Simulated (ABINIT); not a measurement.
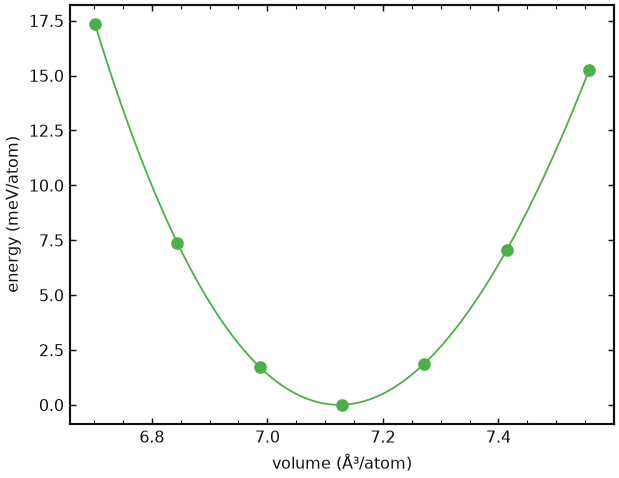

The figure shows the energy against volume for BeB₂, space group P6/mmm (No. 191).

Cell as given: a = 2.930 Å, b = 2.930 Å, c = 2.877 Å, α = 90.00°, β = 90.00°, γ = 120.00°; 3 atoms.

How it was computed, with ABINIT 10.8.3: plane-wave DFT, no spin polarisation; energies at scaled volumes of the given cell, shape and fractions fixed, counted from the fit's minimum, third-order Birch-Murnaghan fit. Level: PBE.

- k mesh: 10×10×9
- occupations: Fermi–Dirac
- smearing width: 0.05 eV
- potentials: JTH PAW PBE v2.0
- wave cutoff: 517 eV
- program settings: ecut fine grid 1034.03 eV

This calculation gives: equilibrium volume 7.12 Å³/atom and bulk modulus 203 GPa.

Now Be is replaced by Mg on all its sites, which gives MgB₂ in the same structure. The second calculation uses wave cutoff 380.9594 eV and k mesh 10×10×8. Predict the effect.

The equilibrium volume rises from 7.12 to 9.64 Å³/atom (+35 %) and the bulk modulus falls from 203 to 152 GPa (−25 %).

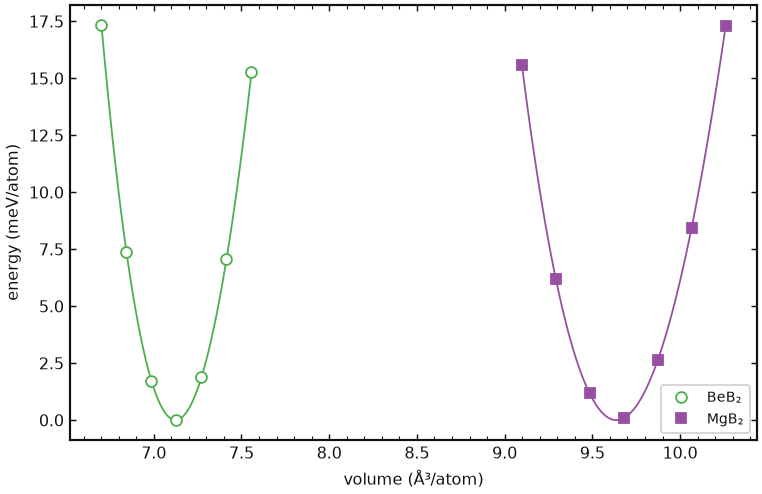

The two results together.

For BeB₂, limits of the calculation: pressures at fixed basis lie under the slope of the energies; the atomic fractions, and in a volume scan the shape, are frozen while scaling, which makes layered, chain and framework solids too stiff.

For MgB₂, limits of the calculation: cutoff too low for stress; pressures at fixed basis lie under the slope of the energies; the cutoff is too low for a sound stress, which is left out; the atomic fractions, and in a volume scan the shape, are frozen while scaling, which makes layered, chain and framework solids too stiff.

V0 and the bulk modulus come from third-order Birch–Murnaghan fits.

Run times: of two timed runs behind this (PBE equation of state; inputs of 3 atoms), the shorter took 56 s of wall time and the longer 57 s, on one thread of Arm Neoverse V1. Launch command: `abinit run.abi > log 2>&1`. The hosts were shared, so the times are rough.
